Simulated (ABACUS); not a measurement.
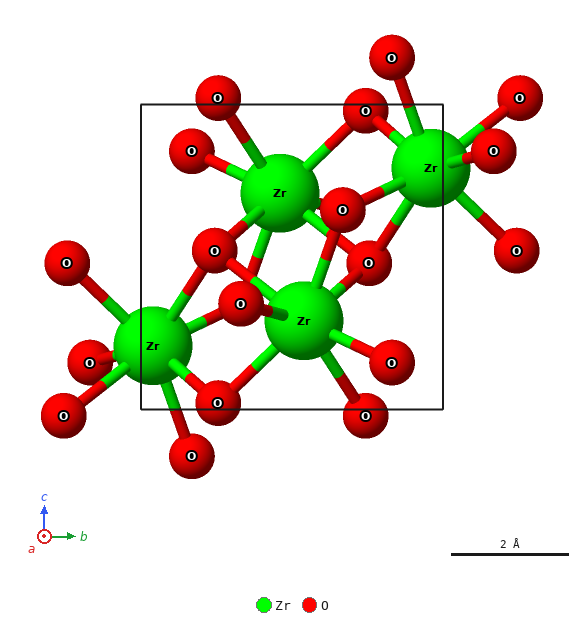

*The structure as given in the input (ball-and-stick view of the cell of the calculation, along the a axis; bonded neighbours outside the cell are drawn too).*

Near neighbours in the crystal (not all of them lie inside the picture): Zr has 7 O at 2.04 to 2.25 Å; O has 3 Zr at 2.04 to 2.14 Å; O has 4 Zr at 2.14 to 2.25 Å.

**Single-point calculation at one volume of an equation of state of ZrO$_{2}$ (part 1 of 3)**

ZrO$_{2}$ (12 atoms in the cell), computed with Kohn-Sham DFT of a periodic cell, PBE, PseudoDojo NC SR 0.4.1 PBE standard, no spin polarisation (ABACUS 3.10.1).

The structure derives from an entry of the Crystallography Open Database. It belongs to a series of runs on one base structure; here: volume scaled by 0.98.

Log:
```
ABACUS v3.10.1

               Atomic-orbital Based Ab-initio Computation at UStc

 ------------------------------------------------------------------------------------

 READING GENERAL INFORMATION
                           global_out_dir = OUT.ZrO2/
                           global_in_card = INPUT
                               pseudo_dir = ./
                              orbital_dir =
                                    DSIZE = 4
                                    GSIZE = 1

 READING UNITCELL INFORMATION
                                    ntype = 2
                  lattice constant (Bohr) = 1.88973
              lattice constant (Angstrom) = 1

 READING ATOM TYPE 1
                               atom label = Zr
                      L=0, number of zeta = 1
                      L=1, number of zeta = 1
                      L=2, number of zeta = 1
             number of atom for this type = 4

 READING ATOM TYPE 2
                               atom label = O
                      L=0, number of zeta = 1
                      L=1, number of zeta = 1
                      L=2, number of zeta = 1
             number of atom for this type = 8

                        TOTAL ATOM NUMBER = 12
DIRECT COORDINATES
    atom                   x                   y                   z     mag                  vx                  vy                  vz
taud_Zr1            0.2762000000        0.4603000000        0.7090000000  0.0000        0.0000000000        0.0000000000        0.0000000000
taud_Zr2            0.7238000000        0.9603000000        0.7910000000  0.0000        0.0000000000        0.0000000000        0.0000000000
taud_Zr3            0.7238000000        0.5397000000        0.2910000000  0.0000        0.0000000000        0.0000000000        0.0000000000
taud_Zr4            0.2762000000        0.0397000000        0.2090000000  0.0000        0.0000000000        0.0000000000        0.0000000000
taud_O1            0.0694000000        0.1685000000        0.8463000000  0.0000        0.0000000000        0.0000000000        0.0000000000
taud_O2            0.9306000000        0.6685000000        0.6537000000  0.0000        0.0000000000        0.0000000000        0.0000000000
taud_O3            0.9306000000        0.8315000000        0.1537000000  0.0000        0.0000000000        0.0000000000        0.0000000000
taud_O4            0.0694000000        0.3315000000        0.3463000000  0.0000        0.0000000000        0.0000000000        0.0000000000
taud_O5            0.4490000000        0.7441000000        0.9792000000  0.0000        0.0000000000        0.0000000000        0.0000000000
taud_O6            0.5510000000        0.2441000000        0.5208000000  0.0000        0.0000000000        0.0000000000        0.0000000000
taud_O7            0.5510000000        0.2559000000        0.0208000000  0.0000        0.0000000000        0.0000000000        0.0000000000
taud_O8            0.4490000000        0.7559000000        0.4792000000  0.0000        0.0000000000        0.0000000000        0.0000000000

                          Volume (Bohr^3) = 930.897
                             Volume (A^3) = 137.944

 Lattice vectors: (Cartesian coordinate: in unit of a_0)
             +5.11414                  +0                  +0
                   +0            +5.16738                  +0
            -0.842072                  +0            +5.21989
 Reciprocal vectors: (Cartesian coordinate: in unit of 2 pi/a_0)
            +0.195536                  -0          +0.0315439
                   -0           +0.193522                  -0
                   +0                  -0           +0.191575
 The esolver type has been set to : ksdft_pw

                PAO radial cut off (Bohr) = 10

 Read in pseudopotential file is Zr.upf
                     pseudopotential type = NC
          exchange-correlation functional = PBE
                 nonlocal core correction = 1
                        valence electrons = 12
                                     lmax = 2
                           number of zeta = 4
                     number of projectors = 6
                           L of projector = 0
                           L of projector = 0
                           L of projector = 1
                           L of projector = 1
                           L of projector = 2
                           L of projector = 2
                PAO radial cut off (Bohr) = 10

 Read in pseudopotential file is O.upf
                     pseudopotential type = NC
          exchange-correlation functional = PBE
                 nonlocal core correction = 1
                        valence electrons = 6
                                     lmax = 2
                           number of zeta = 2
                     number of projectors = 5
                           L of projector = 0
                           L of projector = 0
                           L of projector = 1
                           L of projector = 1
                           L of projector = 2
     initial pseudo atomic orbital number = 72

 SETUP THE ELECTRONS NUMBER
            electron number of element Zr = 12
      total electron number of element Zr = 48
             electron number of element O = 6
       total electron number of element O = 48
            AUTOSET number of electrons:  = 96
                           occupied bands = 48
                                   NBANDS = 58
                                   NLOCAL = 108

%%%%%%%%%%%%%%%%%%%%%%%%%%%%%%%%%%%%%%%%%%%%%%%%%%%%%%%%%%%%%%%%%%%%%%%%%%%%%%%%%%%%%%%%%%%%%%%%%%%%%%%%%%
 Warning: the number of valence electrons in pseudopotential > 4 for Zr: [Kr] 4d2 5s2
 Pseudopotentials with additional electrons can yield (more) accurate outcomes, but may be less efficient.
 If you're confident that your chosen pseudopotential is appropriate, you can safely ignore this warning.
%%%%%%%%%%%%%%%%%%%%%%%%%%%%%%%%%%%%%%%%%%%%%%%%%%%%%%%%%%%%%%%%%%%%%%%%%%%%%%%%%%%%%%%%%%%%%%%%%%%%%%%%%%

 SETUP THE PLANE WAVE BASIS
 energy cutoff for charge/potential (unit:Ry) = 336
            fft grid for charge/potential = [ 60, 60, 60 ]
                        fft grid division = [ 1, 1, 1 ]
        big fft grid for charge/potential = [ 60, 60, 60 ]
                                     nbxx = 216000
                                     nrxx = 216000

 SETUP PLANE WAVES FOR CHARGE/POTENTIAL
                    number of plane waves = 96775
                         number of sticks = 2533

 PARALLEL PW FOR CHARGE/POTENTIAL
     PROC   COLUMNS(POT)             PW
        1           2533          96775
 --------------- sum -------------------
        1           2533          96775
                            number of |g| = 24847
                                  max |g| = 30.3918
                                  min |g| = 0

----------- Double Check Mixing Parameters Begin ------------
mixing_type: broyden
mixing_beta: 0.7
mixing_gg0: 1
mixing_gg0_min: 0.1
mixing_ndim: 8
----------- Double Check Mixing Parameters End ------------

 LATTICE VECTORS: (CARTESIAN COORDINATE: IN UNIT OF A0)
             +5.11414                  +0                  +0
                   +0            +5.16738                  +0
            -0.842072                  +0            +5.21989
                       right hand lattice = 1
                                   NORM_A = 5.11414
                                   NORM_B = 5.16738
                                   NORM_C = 5.28737
                           ALPHA (DEGREE) = 90
                           BETA  (DEGREE) = 99.164
                           GAMMA (DEGREE) = 90

 The lattice vectors have been changed (STRU_SIMPLE.cif)

(for optimal symmetric configuration:)
                             BRAVAIS TYPE = 12
                     BRAVAIS LATTICE NAME = 12. Monoclinic P (simple)
                                    ibrav = 12
                                    IBRAV = 12
                                  BRAVAIS = SIMPLE MONOLINIC CELL
                       LATTICE CONSTANT A = 6.74521
                                B/A RATIO = 0.766082
                                C/A RATIO = 1.62913
                                COS(BETA) = -0.932893
Original cell was already a primitive cell.
                        ROTATION MATRICES = 4
              PURE POINT GROUP OPERATIONS = 2
                   SPACE GROUP OPERATIONS = 4
                                       C2 = 0
                                       C3 = 0
                                       C4 = 0
                                       C6 = 0
                                       S1 = 0
                                       S3 = 0
                                       S4 = 0
                                       S6 = 0
                              POINT GROUP = S_2
                                       C2 = 1
                                       C3 = 0
                                       C4 = 0
                                       C6 = 0
                                       S1 = 1
                                       S3 = 0
                                       S4 = 0
                                       S6 = 0
               POINT GROUP IN SPACE GROUP = C_2h

 SETUP K-POINTS
                                    nspin = 1
                   Input type of k points = Monkhorst-Pack(Gamma)
                                   nkstot = 125
                       right hand lattice = 1
(for reciprocal lattice: )
                             BRAVAIS TYPE = 12
                     BRAVAIS LATTICE NAME = 12. Monoclinic P (simple)
                                    ibrav = 12
                       right hand lattice = 1
(for k-lattice: )
                             BRAVAIS TYPE = 12
                     BRAVAIS LATTICE NAME = 12. Monoclinic P (simple)
                                    ibrav = 12
                       right hand lattice = 1
                        ROTATION MATRICES = 4
                               nkstot_ibz = 39
K-POINTS REDUCTION ACCORDING TO SYMMETRY
     IBZ    DIRECT_X    DIRECT_Y    DIRECT_Z  WEIGHT  ibz2bz
       1  0.00000000  0.00000000  0.00000000  0.0080       0
       2  0.20000000  0.00000000  0.00000000  0.0160       1
       3  0.40000000  0.00000000  0.00000000  0.0160       2
       4  0.00000000  0.20000000  0.00000000  0.0160       5
       5  0.20000000  0.20000000  0.00000000  0.0320       6
       6  0.40000000  0.20000000  0.00000000  0.0320       7
       7  0.00000000  0.40000000  0.00000000  0.0160      10
       8  0.20000000  0.40000000  0.00000000  0.0320      11
       9  0.40000000  0.40000000  0.00000000  0.0320      12
      10  0.00000000  0.00000000  0.20000000  0.0160      25
      11  0.20000000  0.00000000  0.20000000  0.0160      26
      12  0.40000000  0.00000000  0.20000000  0.0160      27
      13  0.40000000  0.00000000 -0.20000000  0.0160      28
      14 -0.20000000  0.00000000  0.20000000  0.0160      29
      15  0.00000000  0.20000000  0.20000000  0.0320      30
      16  0.20000000  0.20000000  0.20000000  0.0320      31
      17  0.40000000  0.20000000  0.20000000  0.0320      32
      18  0.40000000  0.20000000 -0.20000000  0.0320      33
      19 -0.20000000  0.20000000  0.20000000  0.0320      34
      20  0.00000000  0.40000000  0.20000000  0.0320      35
      21  0.20000000  0.40000000  0.20000000  0.0320      36
      22  0.40000000  0.40000000  0.20000000  0.0320      37
      23  0.40000000  0.40000000 -0.20000000  0.0320      38
      24 -0.20000000  0.40000000  0.20000000  0.0320      39
      25  0.00000000  0.00000000  0.40000000  0.0160      50
      26  0.20000000  0.00000000  0.40000000  0.0160      51
      27  0.40000000  0.00000000  0.40000000  0.0160      52
      28 -0.40000000  0.00000000  0.40000000  0.0160      53
      29 -0.20000000  0.00000000  0.40000000  0.0160      54
      30  0.00000000  0.20000000  0.40000000  0.0320      55
[... 9 further k points ...]

                               nkstot now = 39
[... K-POINTS DIRECT COORDINATES: 39 rows ...]

           k-point number in this process = 10
       minimum distributed K point number = 9
[... stars of the k points ...]

[... K-POINTS CARTESIAN COORDINATES: 10 rows ...]

[... K-POINTS DIRECT COORDINATES: 10 rows ...]

 SETUP PLANE WAVES FOR WAVE FUNCTIONS
     energy cutoff for wavefunc (unit:Ry) = 84
              fft grid for wave functions = [ 60, 60, 60 ]
                    number of plane waves = 13607
                         number of sticks = 677

 PARALLEL PW FOR WAVE FUNCTIONS
     PROC   COLUMNS(POT)             PW
        1            677          13607
 --------------- sum -------------------
        1            677          13607

 SETUP NONLOCAL PSEUDOPOTENTIALS IN PLANE WAVE BASIS
 Zr non-local projectors:
 projector 1 L=0
 projector 2 L=0
 projector 3 L=1
 projector 4 L=1
 projector 5 L=2
 projector 6 L=2
 O non-local projectors:
 projector 1 L=0
 projector 2 L=0
 projector 3 L=1
 projector 4 L=1
 projector 5 L=2
      TOTAL NUMBER OF NONLOCAL PROJECTORS = 176

 Init Non-Local PseudoPotential table :
 Init Non-Local-Pseudopotential done.

                                     npwx = 12125

 Make real space PAO into reciprocal space.
       max mesh points in Pseudopotential = 1001
     dq(describe PAO in reciprocal space) = 0.01
                                    max q = 1104

 number of pseudo atomic orbitals for Zr is 4
WARNING: norm of atomic wavefunction # 3 of atomic type Zr is 0.999918, renormalized
WARNING: norm of atomic wavefunction # 4 of atomic type Zr is 0.999492, renormalized

 number of pseudo atomic orbitals for O is 2

 -------------------------------------------
 SELF-CONSISTENT
 -------------------------------------------
                                 init_chg = atomic

 PW ALGORITHM --------------- ION=   1  ELEC=   1--------------------------------

 Density error is 4.24284882898
                          Error Threshold = 0.01
----------------------------------------------------------
     Energy           Rydberg                 eV
----------------------------------------------------------
 E_KohnSham     -669.4861729136      -9108.8266838387
 E_Harris       -656.6289809240      -8933.8956125000
 E_Fermi        0.8380090400         11.4016979195
----------------------------------------------------------

 PW ALGORITHM --------------- ION=   1  ELEC=   2--------------------------------

 Density error is 5.40731277038
                          Error Threshold = 0.00441963419685
----------------------------------------------------------
     Energy           Rydberg                 eV
----------------------------------------------------------
 E_KohnSham     -670.1146953248      -9117.3781699507
 E_Harris       -684.3148286497      -9310.5808955294
 E_Fermi        1.0100675627         13.7426742184
----------------------------------------------------------

 PW ALGORITHM --------------- ION=   1  ELEC=   3--------------------------------

 Density error is 0.104576656659
                          Error Threshold = 0.00441963419685
----------------------------------------------------------
     Energy           Rydberg                 eV
----------------------------------------------------------
 E_KohnSham     -671.2750821226      -9133.1660422853
 E_Harris       -670.3684471020      -9120.8306399993
 E_Fermi        0.9325218821         12.6876111059
----------------------------------------------------------

 PW ALGORITHM --------------- ION=   1  ELEC=   4--------------------------------

 Density error is 0.0172718879868
                          Error Threshold = 0.000108934017353
----------------------------------------------------------
     Energy           Rydberg                 eV
----------------------------------------------------------
 E_KohnSham     -671.2992920044      -9133.4954346264
 E_Harris       -671.1506415062      -9131.4729408393
 E_Fermi        0.9240082828         12.5717776454
----------------------------------------------------------

 PW ALGORITHM --------------- ION=   1  ELEC=   5--------------------------------

 Density error is 0.001839546848
                          Error Threshold = 1.79915499862e-05
----------------------------------------------------------
     Energy           Rydberg                 eV
----------------------------------------------------------
 E_KohnSham     -671.3035191057      -9133.5529472892
 E_Harris       -671.3966770614      -9134.8204263003
 E_Fermi        0.9171651851         12.4786725242
----------------------------------------------------------

 PW ALGORITHM --------------- ION=   1  ELEC=   6--------------------------------

 Density error is 0.000173355795904
                          Error Threshold = 1.91619463333e-06
----------------------------------------------------------
     Energy           Rydberg                 eV
----------------------------------------------------------
 E_KohnSham     -671.3037351157      -9133.5558862566
 E_Harris       -671.2811522461      -9133.2486305525
 E_Fermi        0.9189639288         12.5031456885
----------------------------------------------------------

 PW ALGORITHM --------------- ION=   1  ELEC=   7--------------------------------

 Density error is 4.29230950254e-06
                          Error Threshold = 1.80578954066e-07
----------------------------------------------------------
     Energy           Rydberg                 eV
----------------------------------------------------------
 E_KohnSham     -671.3037817173      -9133.5565203041
 E_Harris       -671.3047937670      -9133.5702899460
 E_Fermi        0.9201215267         12.5188956151
```

Command: `OMP_NUM_THREADS=1 mpirun -np 4 abacus > log`.
